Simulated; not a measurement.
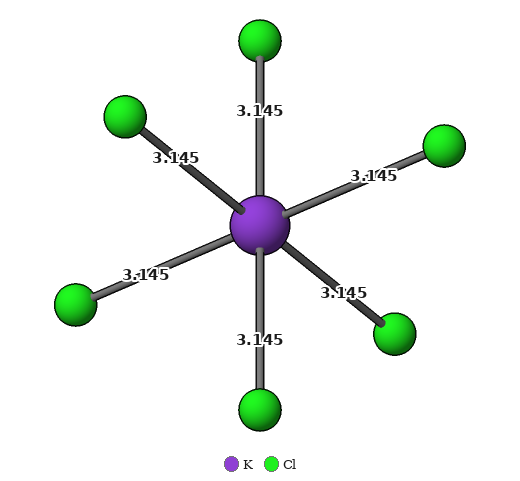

The surroundings of site K1 (at 0.000, 0.000, 0.000) in KCl (Fm-3m, No. 225), with bond lengths in Å.

Source of the atomic positions: a calculation's input that goes back to an entry of the Crystallography Open Database (an earlier step may have relaxed or displaced it).

```
CELL_PARAMETERS angstrom
6.28969 0.00000 0.00000
0.00000 6.28969 0.00000
0.00000 0.00000 6.28969
ATOMIC_POSITIONS crystal
K 0.00000 0.00000 0.00000
Cl 0.50000 0.00000 0.00000
K 0.00000 0.50000 0.50000
Cl 0.50000 0.50000 0.50000
K 0.50000 0.00000 0.50000
Cl 0.00000 0.00000 0.50000
K 0.50000 0.50000 0.00000
Cl 0.00000 0.50000 0.00000
```

Bond valence s = exp((R0 − d)/b), R0 fitted to published crystal structures with b = 0.37 Å; R0 in Å: K+–Cl 2.509.

**Calculate the bond-valence sum of K1 from the bonds drawn.**

6 × 0.179 = 1.08 v.u., against a formal valence of 1: a close match.

**And over the whole structure?**

```json
{"site": "K1", "x, y, z": "0.000, 0.000, 0.000", "formal valence": "+1", "bond-valence sum": "1.08", "difference": "0.08"}
{"site": "Cl1", "x, y, z": "0.500, 0.000, 0.000", "formal valence": "−1", "bond-valence sum": "1.08", "difference": "0.08"}
```

These sums include all anions within 5 Å. The global instability index (root mean square of the differences over all atoms) is 0.08 v.u.: little strain. The cell was not relaxed for this table, and a volume that is off by a few per cent shifts all sums together.

Timing: the PBE single point behind this (2 atoms in its input) took 0.33 s of wall time on 4 threads of AMD EPYC 9R45 (Zen 5), with a peak memory of 0.38 GiB. Command: `dft run input.yaml --threads 4 --pin off --max-ram 5529MiB --backend cpu --events-out ev --progress --plain --runs-dir out`. The host was shared, and the program was a development build.
